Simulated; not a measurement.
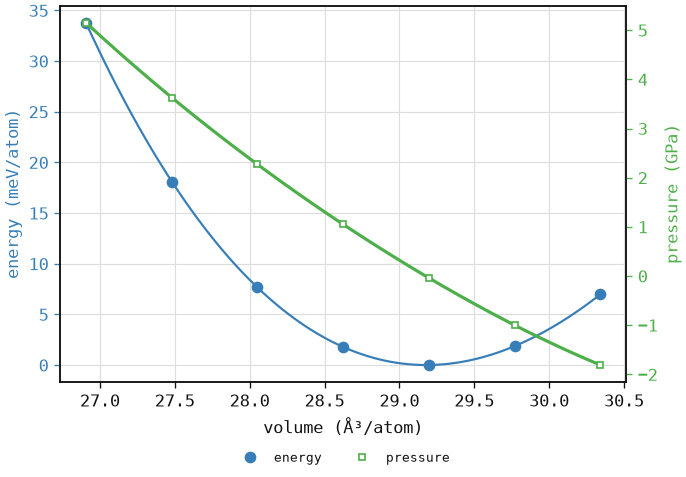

The figure shows the energy and pressure against volume for GaSb, space group F-43m (No. 216).

Cell as given: a = 4.326 Å, b = 4.326 Å, c = 4.326 Å, α = 60.00°, β = 60.00°, γ = 60.00°; 2 atoms.

How it was computed, with an electronic-structure code: plane-wave DFT, no spin polarisation; energies at scaled volumes of the given cell, shape and fractions fixed, counted from the fit's minimum, third-order Birch-Murnaghan fit. Level: HSE03.

```csv
setting,value
k mesh,4×4×4
occupations,Fermi–Dirac
smearing width,0.05 eV
potentials,built-in PAW
wave cutoff,420 eV
density cutoff,1680 eV
```

Give the values behind the plot as a table.

| volume (Å³/atom) | energy (meV/atom) | pressure (GPa) |
| --- | --- | --- |
| 26.91 | 33.78 | 5.15 |
| 27.48 | 18.11 | 3.63 |
| 28.05 | 7.68 | 2.27 |
| 28.62 | 1.78 | 1.05 |
| 29.20 | 0.01 | −0.04 |
| 29.77 | 1.85 | −1.00 |
| 30.34 | 6.98 | −1.81 |

Limits of the calculation: coarse k mesh.

Timing: the HSE03 equation of state behind this (2 atoms in its input) took 4.1 min of wall time on 2 threads of Intel Xeon at 2.5 GHz (Skylake/Cascade Lake). The host was shared, and the program was a development build.
